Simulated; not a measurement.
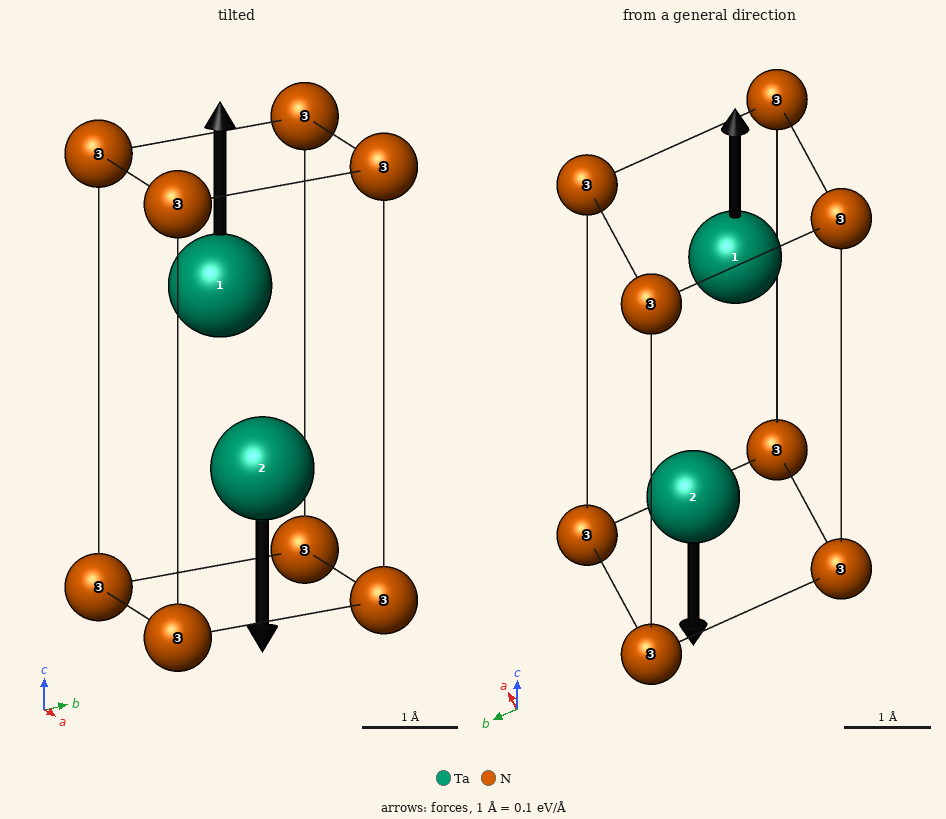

Spheres-only drawing of the structure, looking slightly off an axis and from a general direction. One simulation cell is framed, with atoms on its boundary repeated. The arrows are the computed forces on the atoms.

System: Ta2N. Theory: DFT PBE, scalar-relativistic, plane waves, PAW. Numerical settings: a cutoff energy of 420 eV, an 18×18×10 mesh of k-points, Gaussian smearing of 0.15 eV, no spin polarisation.

Q: Judging by the arrows, is the geometry relaxed?

A: No. The atoms still feel forces of up to about 0.15 eV/Å, above a usual threshold of 0.01 to 0.03 eV/Å.

Q: Which atom is furthest from force balance?

A: Ta1 and Ta2, about 0.15 eV/Å.

The cell started as a structure listed in the Materials Project. The cell was then strained or its atoms displaced on purpose. It was run through an electronic-structure code as a DFT input.

Run time: a run of the PBE single point behind this (3 atoms in its input) needed 2.1 s of wall time on 2 threads of AMD EPYC 9R45 (Zen 5), with a peak memory of 0.53 GiB. The host was shared, and the program was a development build.
